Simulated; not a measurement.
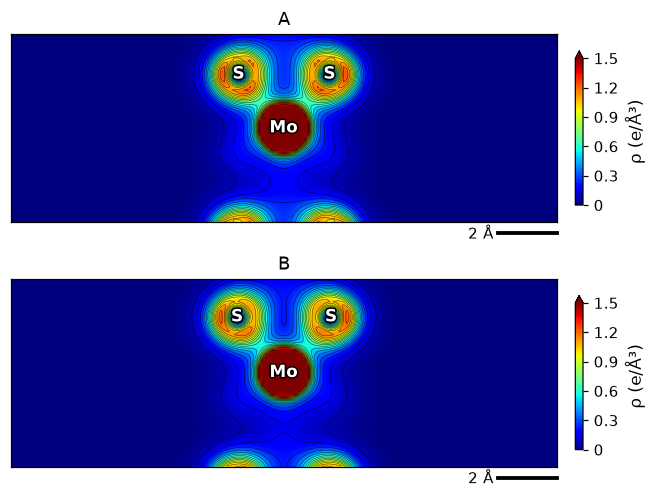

MoS2. The valence charge density (pseudo) of two cells that differ in size, on the (110) plane of each (indices in the axes of the calculation cell), at one length scale and on one colour scale; one has 48.7 and the other 53.8 Å³ an atom.

Level of theory: Kohn-Sham DFT of a periodic cell, PBEsol, built-in PAW.

The density is the valence pseudo-density of a PAW calculation; it isn't the true density close to the nuclei.

The larger cell:

```cif
data_structure
_symmetry_space_group_name_H-M 'P 1'
_symmetry_Int_Tables_number 1
_cell_length_a 3.2466
_cell_length_b 3.2466
_cell_length_c 17.6746
_cell_angle_alpha 90.000
_cell_angle_beta 90.000
_cell_angle_gamma 120.000
_cell_volume 161.34
loop_
_atom_site_label
_atom_site_type_symbol
_atom_site_fract_x
_atom_site_fract_y
_atom_site_fract_z
_atom_site_occupancy
Mo1 Mo 0.00000 0.00000 0.00000 1
S1 S 0.33333 0.66667 0.91051 1
S2 S 0.33333 0.66667 0.08949 1
```

The smaller cell: a = 3.141 Å, b = 3.141 Å, c = 17.100 Å, α = 90.00°, β = 90.00°, γ = 120.00°.

> Which is the denser cell? Describe the effect of the change.

Panel A is the smaller cell, by 9 % in volume. From the larger cell to the smaller, the shortest Mo–S contact goes from 2.45 to 2.37 Å, and the density at its midpoint from 0.56 to 0.64 e/Å³; the pressure goes from −3.7 to 1.1 GPa; the Kohn–Sham gap goes from 1.6 eV to 1.8 eV.

Of two timed runs behind this (PBEsol single point; inputs of 3 atoms), the shorter needed 8 s of wall time and the longer 8.3 s, on one thread of Intel Xeon at 2.3 GHz. Launch command: `dft run input.yaml --threads 1 --pin off --max-ram 3584MiB --backend cpu --events-out ev --progress --plain --runs-dir out`. The hosts were shared, so the times are rough. The program was a development build.
